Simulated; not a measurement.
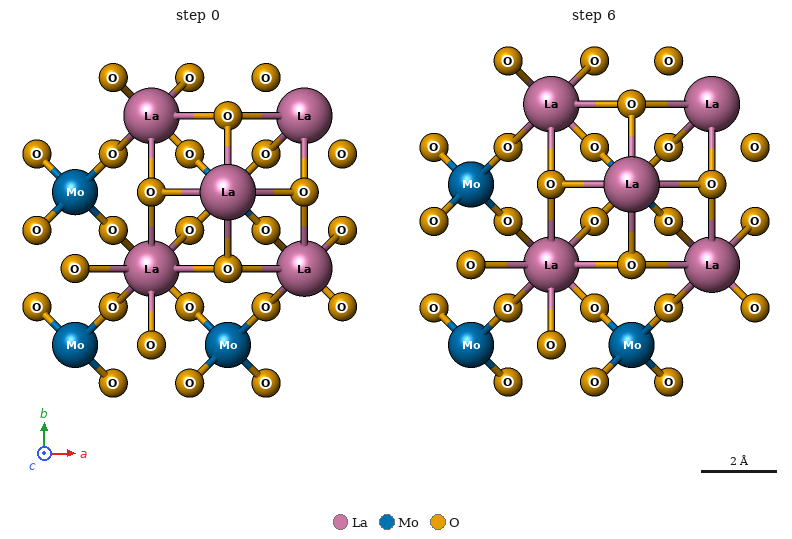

The structure of crystalline La₂MoO₆ (set up in I-42m) (coarse preliminary run) before (left) and after (right) a relaxation, at one scale.

The picture is a ball-and-stick view of the atoms within 5.0 Å of the atom that moves most (axes of the conventional cell (2 times the calculation's cell)), seen along the c axis. Lengths and directions refer to the drawn axes.

These are results of DFT PBE, scalar-relativistic, plane waves, PAW, not measurements.

Input file:
```yaml
crystal:
  lattice:
    - [-2.05129257, 2.05129257, 8.02156229]
    - [2.05129257, -2.05129257, 8.02156229]
    - [2.05129257, 2.05129257, -8.02156229]
  atoms:
    - { symbol: La, position: [0.174, 0.174, 0.0] }
    - { symbol: La, position: [0.826, 0.826, 0.0] }
    - { symbol: Mo, position: [0.5, 0.5, 0.0] }
    - { symbol: O, position: [0.31, 0.31, 0.5] }
    - { symbol: O, position: [0.69, 0.19, 0.0] }
    - { symbol: O, position: [0.81, 0.81, 0.5] }
    - { symbol: O, position: [0.19, 0.69, 0.0] }
    - { symbol: O, position: [0.75, 0.25, 0.5] }
    - { symbol: O, position: [0.25, 0.75, 0.5] }
basis:
  ecutwfc: 420
kpoints:
  mp_grid: { grid: [8, 8, 8] }
hamiltonian:
  xc: pbe
scf:
  occupations: { method: gaussian, width: 0.1 }
output:
  forces: true
  stress: true
  eigenvalues: true
relax:
  adjacent_minimum: "off"
  f_tol: 0.05
  max_steps: 80
  cell: { stress_tol: 0.5 }
```

Command:
```bash
dft run input.yaml --threads 8 --pin off --max-ram 14336MiB --backend cpu --events-out ev --progress --plain --runs-dir out
```

Describe what moved and what it gained.

The largest moves relative to the cell, 0.16 Å, are those of O4, O5, O6 and O7. O4 goes along [3 3 1]. By element the largest moves are O 0.16 Å, La 0.10 Å. Mo stays in place. The volume changes by +12.0 %, with a = b 4.103 → 4.310 Å (+5.1 %), c 16.043 → 16.274 Å (+1.4 %). Among the contacts that change: La1–O4 2.334 → 2.471 Å, La1–O8 2.386 → 2.437 Å, Mo3–O4 1.741 → 1.775 Å. Among the angles between lasting bonds that change: O4–Mo3–O6 112.9° → 104.9°, La1–O4–Mo3 162.0° → 169.2°, O4–La1–O6 76.8° → 83.2°. The space group stays I-42m (No. 121). After 4 accepted moves (6 points after the start) the energy has fallen by 105 meV per atom. Largest force component: 1.6 eV/Å at the start, 0.014 eV/Å at the end. The pressure goes from 14.55 to 0.17 GPa. At 2 points the geometry stayed and the basis and grid were re-selected for the new cell (energy shift of 9.5 meV per atom at most each time).

Run time: the PBE cell relaxation behind this (9 atoms in its input) took 58 s (wall time) on 8 threads of Arm Neoverse V1, with a peak memory of 0.8 GiB. The host was shared with other jobs. The program was a development build.
